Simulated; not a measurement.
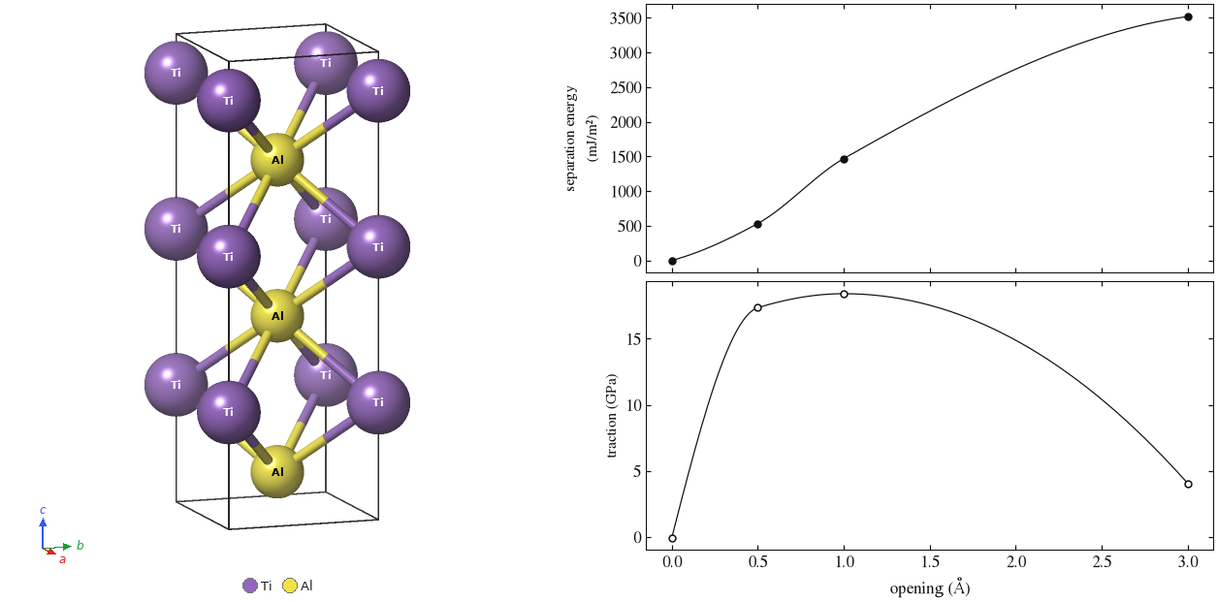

The figure shows the separation energy and traction against opening for TiAl, space group Pm-3m (No. 221). The cell is drawn beside the plot.

The given structure:
```xyz
6
Lattice="0.0000 -3.1713 0.0000 0.0000 0.0000 -3.1713 9.5140 0.0000 0.0000" Properties=species:S:1:pos:R:3 pbc="T T T"
Ti    8.7210   -3.1713    0.0000
Ti    2.3784   -3.1713    0.0000
Ti    5.5497   -3.1713    0.0000
Al    0.7927   -1.5857   -1.5857
Al    3.9640   -1.5857   -1.5857
Al    7.1354   -1.5857   -1.5857
```

How it was computed, with an electronic-structure code: rigid opening of a crystal across a plane by lengthening cell vector c along the normal, one cut a cell, unrelaxed, by plane-wave density functional theory with PAW datasets, free energies less that of the undisturbed cell; scalar-relativistic. Level: r2SCAN, no spin polarisation.

- wave cutoff: 500 eV
- k mesh: 19×19×7
- occupations: Gaussian
- smearing width: 0.15 eV
- k shift: (0, 0, 0) (mesh steps)
- start: relaxed
- height of the cut: 0 (fraction of cell vector c)

Question: How does the separation energy vary with opening?

Answer: It rises from 0.0 mJ/m² at opening 0.0 Å to 3518.9 mJ/m² at 3.0 Å.

Question: How does the traction vary with opening?

Answer: It goes from −0.05 GPa at opening 0.0 Å to 4.05 GPa at 3.0 Å, not monotonically, with a high of 18.41 GPa at 1.0 Å.

Cost: 4 of the runs behind this (r2SCAN single point; inputs of 6 atoms) needed 64 s to 1.9 min of wall time each, on 2 threads of Intel Xeon Platinum 8259CL (Skylake/Cascade Lake). Launch command: `dft run input.yaml --threads 2 --pin off --max-ram 5120MiB --backend cpu --events-out ev --progress --plain --runs-dir out`. The hosts were shared with other jobs. The program was a development build.
